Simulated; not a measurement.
The calculation's input:

```
crystal:
  lattice:
    - [0.0, 2.5244411942, 2.5244411942]
    - [2.5244411942, 0.0, 2.5244411942]
    - [2.5244411942, 2.5244411942, 0.0]
  atoms:
    - { symbol: In, position: [0.0, 0.0, 0.0] }
    - { symbol: "N", position: [0.25, 0.25, 0.25] }
basis:
  ecutwfc: 420
kpoints:
  mp_grid: { grid: [14, 14, 14] }
  band_path:
    path:
      - [[0.0, 0.0, 0.0], [-0.5, -0.5, 0.0], [-0.375, -0.375, 0.25]]
      - [[-0.375, 0.0, 0.375], [0.0, 0.0, 0.0], [0.0, 0.0, 0.5], [-0.5, -0.25, 0.25], [-0.5, -0.5, 0.0]]
    npoints: 14
hamiltonian:
  xc: pbe
scf:
  occupations: { method: gaussian, width: 0.1 }
  n_extra_bands: 6
output:
  forces: true
  stress: true
  eigenvalues: true
  populations: true
  dos: { projected: true, de: 0.02, nscf_kmesh: { grid: [21, 21, 21] } }
  bader: true
  write_density: true
  write_potential: true
  elf: true
  volumetric_format: npy
```

Command:

```sh
dft run input.yaml --threads 1 --pin off --max-ram 3584MiB --backend cpu --events-out ev --progress --plain --runs-dir out
```

Below, planes, directions and counts refer to the conventional cell (a = 5.05 Å, b = 5.05 Å, c = 5.05 Å, α = 90.00°, β = 90.00°, γ = 90.00°).

Space group F-43m; a structure from a database of computed crystals, not necessarily the ambient phase.

Computed with DFT PBE, scalar-relativistic, plane waves, PAW.

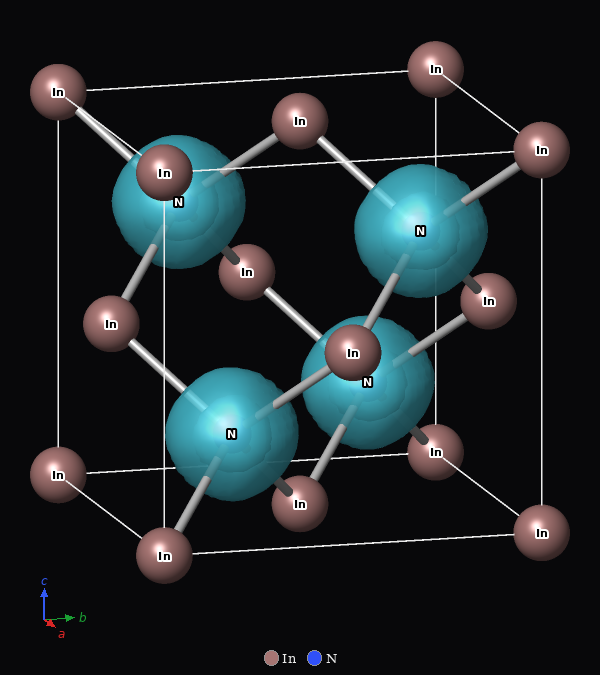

InN. Isosurface of the electron localisation function at 0.75 (cyan), seen slightly off an axis. Only the valence region is drawn (cores and ρ < 0.01 e/Å³ removed). Sticks mark near contacts.

Core electrons are frozen (PAW), and the valence fields are smoothed inside the atomic spheres.

### Where are the electrons localised?

At this value the surface marks out four regions wrapped around N (the valence shell of each), counted in one cell of 8 atoms. Regions shared between cells count once.

Values along the shortest contacts:
In–N (2.19 Å): the ELF peaks at about 0.85 in the valence shell of N, 0.7 Å from its nucleus, and is about 0.25 at the midpoint (no shared electron pair shows on this line).

### What Bader charges does the calculation give?

Electrons move from In towards N. Bader charges: In +1.42 and N −1.42 e.

### Metal or insulator at this level of theory?

It is metallic or semimetallic at this level of theory: no gap opens.

Time and hardware: a run of the PBE single point behind this (2 atoms in its input) needed 25 s of wall time on one thread of Arm Neoverse V2, with a peak memory of 0.34 GiB. The host was shared with other jobs. The program was a development build.
